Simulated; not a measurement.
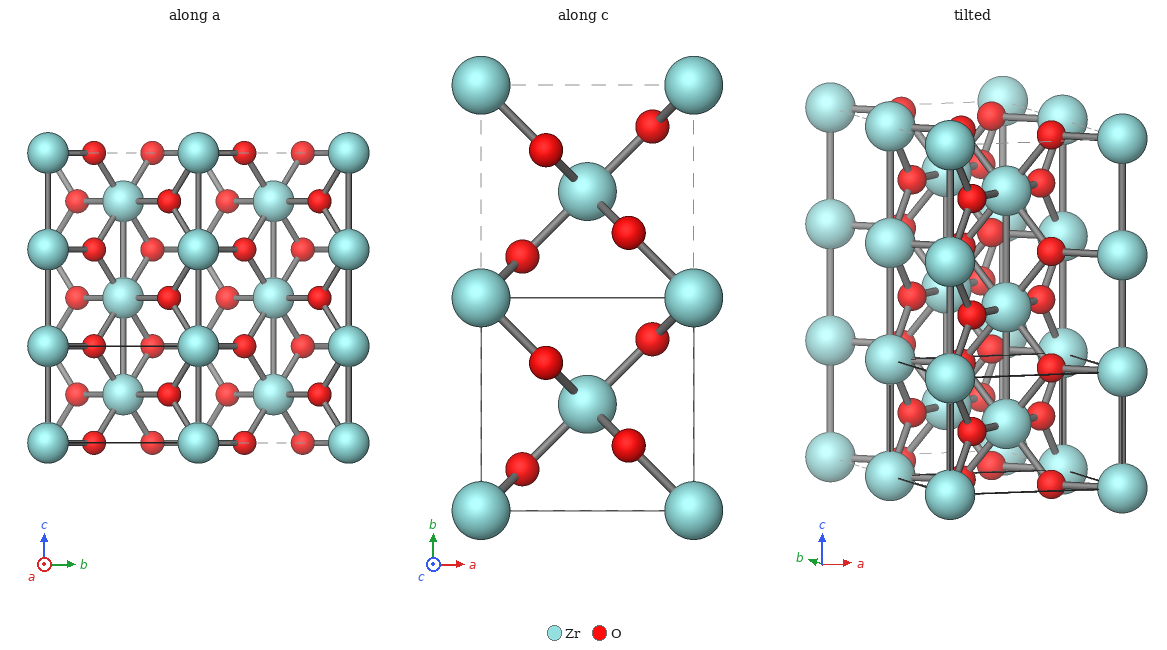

Shown here is a ball-and-stick view of the crystal, taken along the a axis, along the c axis and slightly off an axis. The structure is repeated 1×2×3 times; solid lines mark one conventional unit cell. Cell: a = 4.879 Å, b = 4.879 Å, c = 3.135 Å, α = 90.00°, β = 90.00°, γ = 90.00°.

- The compound is ZrO$_{2}$.
- The structure has P4_2/mnm (No. 136) symmetry and a primitive tetragonal lattice.
- The structure is of the kind named rutile.
- Counting shared atoms by their share gives 2 Zr, 4 O, or 6 atoms.
- The neighbours of Zr are six O and two Zr (about 2.1 Å to O, 3.1 Å to Zr). O bonds to three Zr at about 2.1 Å. Some metal-metal contacts may not be counted.
- The bonds build a three-dimensional framework.

The structure was taken from a structure listed in the Materials Project. The cell was then strained or its atoms displaced on purpose. It was the input of a calculation with the program.

Time and hardware: the LDA single point behind this (6 atoms in its input) needed 8.1 s (wall time) on one thread of AMD EPYC (Zen 3), with a peak memory of 0.39 GiB. The host was shared, and the program was a development build.
